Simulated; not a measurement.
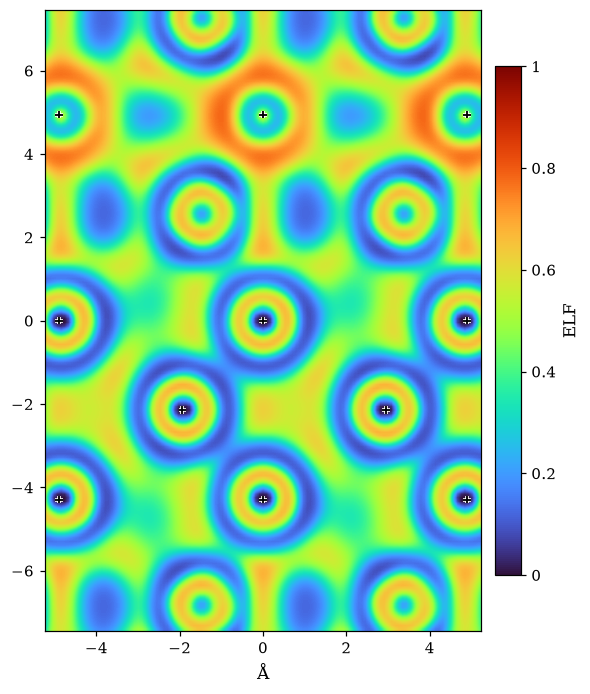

The electron localisation function on a plane through atoms (crosses mark nuclei in the plane).

These are results of DFT PBE, scalar-relativistic, plane waves, PAW, not measurements.

Candidates:
A. Ti5Si, a = 4.89 Å, b = 4.89 Å, c = 14.19 Å, α = 90.00°, β = 90.00°, γ = 120.00°. Space group R32; a cell that goes back to a database of computed crystals (as listed there, or changed since), not necessarily the ambient phase; computed without spin polarisation.
B. Ag, a = 2.84 Å, b = 2.93 Å, c = 4.24 Å, α = 90.00°, β = 90.00°, γ = 90.00°. Space group Immm; a structure from a database of computed crystals, not necessarily the ambient phase; changed on purpose from its base cell (uniaxial strain along a, b, c and atoms relaxed: -3.0 %).
C. Si, a = 5.47 Å, b = 5.47 Å, c = 5.47 Å, α = 90.00°, β = 90.00°, γ = 90.00°. Space group Fd-3m.

> Which candidate gave the map?

Candidate A: Ti5Si on the (100) plane of the conventional cell, which holds Ti and Si.

Wall times: PBE cell relaxation (2 runs, 2 atoms), 8.6 to 65 s each; PBE single point (6 atoms), 78 s. They ran on one thread of Arm Neoverse N1 or Intel Xeon 6975P-C (Granite Rapids). Each time covers all that its run computed. The hosts were shared, and the program was a development build.
